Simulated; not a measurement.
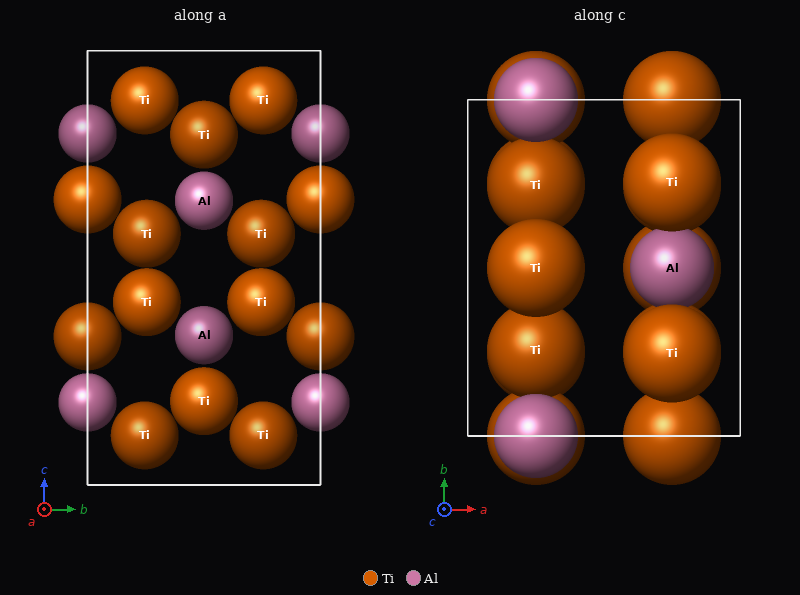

This spheres-only model is shown along the a axis and along the c axis. The lines enclose the conventional unit cell; boundary atoms appear with their images.

Ti3Al, space group Pmma (No. 51), a = 4.61 Å, b = 5.69 Å, c = 10.60 Å, α = 90.00°, β = 90.00°, γ = 90.00°.

Setup: unnamed code, DFT PBEsol, scalar-relativistic, plane waves, PAW; a cutoff energy of 420 eV, k-points about 0.16 Å⁻¹ apart, Gaussian smearing of 0.15 eV, no spin polarisation.

> Is it conducting or gapped at this level?

No gap: in this calculation bands cross the Fermi level.

> How far is the cell from zero pressure?

The computed pressure is -4.3 GPa (stretched: it would shrink). The stress isn't hydrostatic: its largest component is 6.6 GPa in size.

The model was built from a structure as deposited in the Crystallography Open Database. The crystal was then opened or pressed together across a cut. The program was used for an electronic-structure calculation on it.

At this level of theory the run's own cell isn't at rest (stretched, at -4 GPa and forces up to 1.1 eV/Å), so its distances can differ from those at equilibrium, the more so the softer the solid.

Cost: the PBEsol single point behind this (16 atoms in its input) took 21 s of wall time on 2 threads of AMD EPYC 9R45 (Zen 5), with a peak memory of 1.4 GiB. Launch command: `dft run input.yaml --threads 2 --pin off --max-ram 5120MiB --backend cpu --events-out ev --progress --plain --runs-dir out`. The host was shared with other jobs. The program was a development build.
